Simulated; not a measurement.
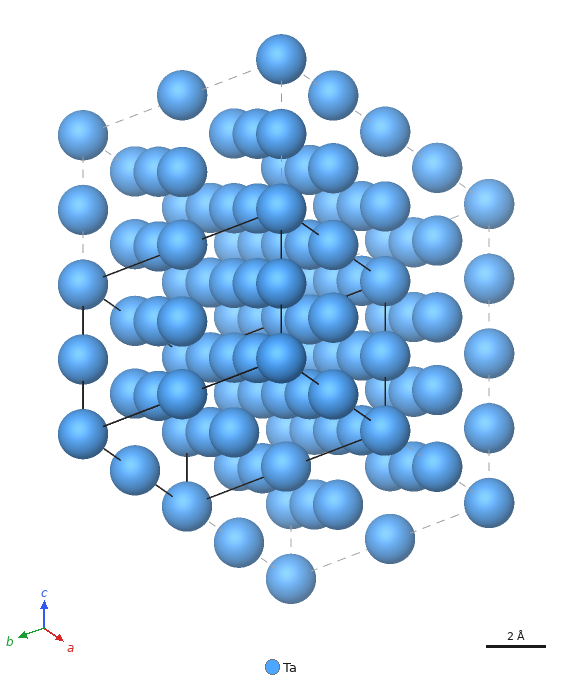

The crystal in a spheres-only representation, seen from a general direction. A 2×1×2 array of cells is drawn; the conventional unit cell has the solid edges. Cell: a = 5.972 Å, b = 8.446 Å, c = 5.972 Å, α = 90.00°, β = 90.00°, γ = 90.00°.

Caption:

- The element is tantalum.
- The symmetry is that of Imm2 (No. 44), on a body-centred orthorhombic lattice.
- The cell holds 16 atoms.
- Ta bonds to twelve Ta in a cuboctahedral arrangement at about 2.9 to 3.1 Å.

Origin of the cell: a structure as deposited in the Crystallography Open Database. The cell was then strained or its atoms displaced on purpose. It went into a calculation with the program.

The PBE single point behind this needed 2.2 min of wall time on one thread of Intel Xeon Platinum 8488C (Sapphire Rapids). Shared host; development build.
